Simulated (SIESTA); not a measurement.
**Energy of CoO along an even scaling of the cell**

System: CoO (2 atoms in the cell).
Method: Kohn-Sham DFT of a periodic cell, PBE, PseudoDojo 0.4 standard NC, numerical atomic orbitals, spin-polarised (SIESTA 5.4.2).

The 7 runs differ only in the geometry, by an even scaling of the cell at fixed fractional positions. The structure derives from an entry of the Crystallography Open Database.

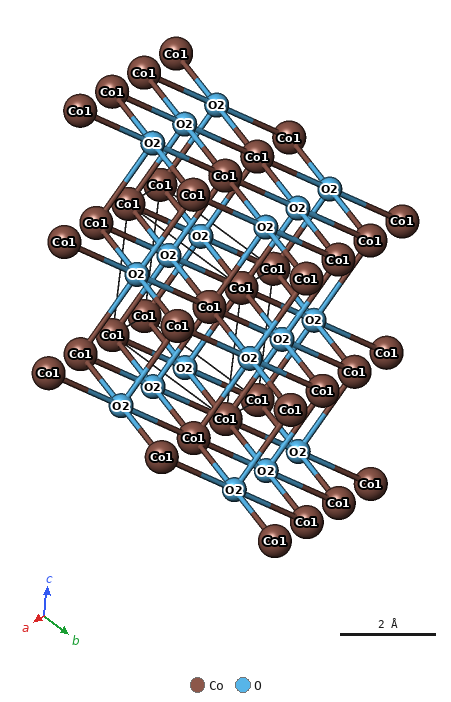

Figure 1. The structure of run 4 (ball-and-stick view of the cell of the calculation, repeated 3 × 2 × 2, seen slightly off an axis; atoms are numbered from 1 in the order of the input).

### Input of run 4
```
SystemName                      CoO
SystemLabel                     CoO
NumberOfSpecies                 2
NumberOfAtoms                   2
%block ChemicalSpeciesLabel
  1  27 Co
  2   8 O
%endblock ChemicalSpeciesLabel

LatticeConstant                 1.0 Ang
%block LatticeVectors
    -1.5080000000     1.5080000000     2.1072475377
     1.5080000000    -1.5080000000     2.1072475377
     1.5080000000     1.5080000000    -2.1072475377
%endblock LatticeVectors
AtomicCoordinatesFormat         Ang
%block AtomicCoordinatesAndAtomicSpecies
     0.0000000000     0.0000000000     0.0000000000  1
     0.0000000000     0.0000000000     2.1072475377  2
%endblock AtomicCoordinatesAndAtomicSpecies

%block kgrid.MonkhorstPack
   12   0   0  0.0
    0  12   0  0.0
    0   0  12  0.0
%endblock kgrid.MonkhorstPack
XC.Functional                   GGA
XC.Authors                      PBE
PAO.BasisSize                   DZP
PAO.EnergyShift                 0.002 Ry
Mesh.Cutoff                     800 Ry
Spin                            polarized
%block DM.InitSpin
    1   2.000
    2   0.000
%endblock DM.InitSpin
OccupationFunction              FD
ElectronicTemperature           0.05 eV
MaxSCFIterations                200
SCF.MustConverge                false
SCF.Mixer.Method                Pulay
SCF.Mixer.Weight                0.1
SCF.Mixer.History               10
SCF.DM.Tolerance                5.0e-05
SCF.H.Tolerance                 1.0e-03 eV
WriteForces                     true
Charge.Mulliken                 end
```

Command:
```bash
siesta < CoO.fdf > CoO.out 2>&1
```

Run 2 differs from it as follows:
```diff
-    -1.5080000000     1.5080000000     2.1072475377
-     1.5080000000    -1.5080000000     2.1072475377
-     1.5080000000     1.5080000000    -2.1072475377
+    -1.4876191232     1.4876191232     2.0787677284
+     1.4876191232    -1.4876191232     2.0787677284
+     1.4876191232     1.4876191232    -2.0787677284
-     0.0000000000     0.0000000000     2.1072475377  2
+     0.0000000000     0.0000000000     2.0787677284  2
```

### Results, with one run withheld

```tsv
run	volume per atom (Å³)	free energy per atom, from the lowest run given (meV)	pressure (GPa)
1	9.009	25.92	13.66
2	9.201	?	?
3	9.392	3.88	5.20
4	9.584	0.00	1.29
5	9.776	0.71	−2.40
6	9.967	5.56	−5.63
7	10.159	14.03	−8.51
```

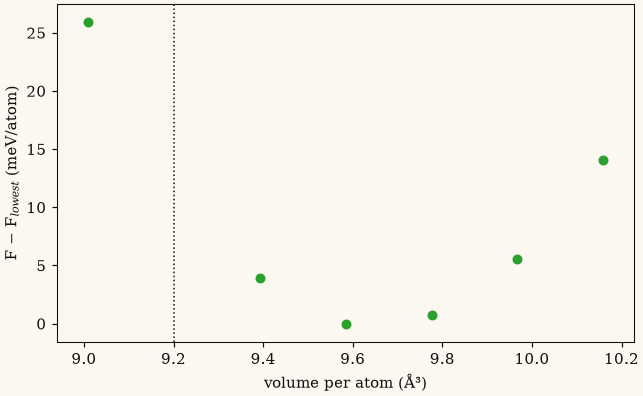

Figure 2. Free energy per atom of the runs given; the dotted line marks run 2.

Estimate the energy of run 2 from the others.

A cubic polynomial in V^(−2/3) (the Birch–Murnaghan form), fitted to the 6 runs given, misses them by at most 0.08 meV per atom. With x = V^(−2/3) − 0.22085 Å⁻², it reads F = −0.1731 + 109.99 x + 2.5141e+05 x² − 7.1694e+05 x³ (meV per atom). At run 2 it gives 12.29 meV per atom, and the run itself gives 12.31. The slope of the fit gives a pressure −dF/dV of 9.18 GPa there, and the run prints 9.16 GPa. The fit has its minimum at 9.649 Å³ per atom, where V d²F/dV² gives 181 GPa. Cell shape and fractional positions are held, so this is the stiffness under even scaling; the relaxed bulk modulus wasn't computed.

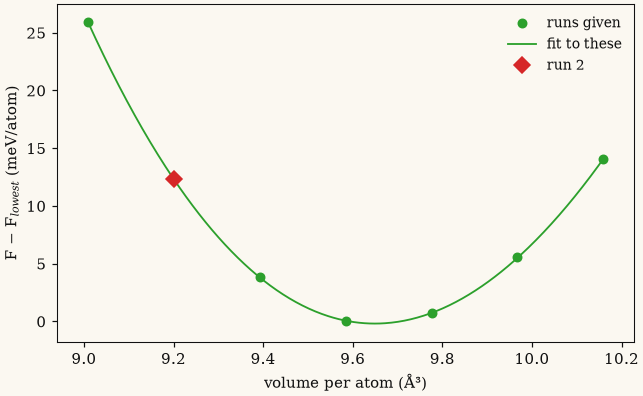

Figure 3. The fit and the withheld run.

### Some lines of the output (run 2)
```
[...]
outcell: Cell volume (Ang**3)        :     18.4013
stepf: Fermi-Dirac step function
siesta: Etot    =     -4608.874335
siesta: FreeEng =     -4608.906106
        iscf     Eharris(eV)        E_KS(eV)     FreeEng(eV)     dDmax    Ef(eV) dHmax(eV)
siesta: E_KS(eV) =            -4612.7120
siesta: E_KS - E_eggbox =     -4612.7120
siesta: Etot    =     -4612.712046
siesta: FreeEng =     -4612.743898
siesta:         Fermi =      -4.805340
siesta: Cell volume =         18.401341 Ang**3
    Orbital volume contribution        =           1.257167 eV
```

Notes: With a small basis of atomic orbitals these values can differ much from converged plane-wave results.

Timing: 7 timed runs behind this (PBE single point; inputs of 2 atoms) needed 2.6 to 3.2 min of wall time each (median 2.9 min), on one thread of Arm Neoverse V1. Launch command of the longest: `siesta CoO.fdf > CoO.out 2>&1`. The hosts were shared with other jobs.
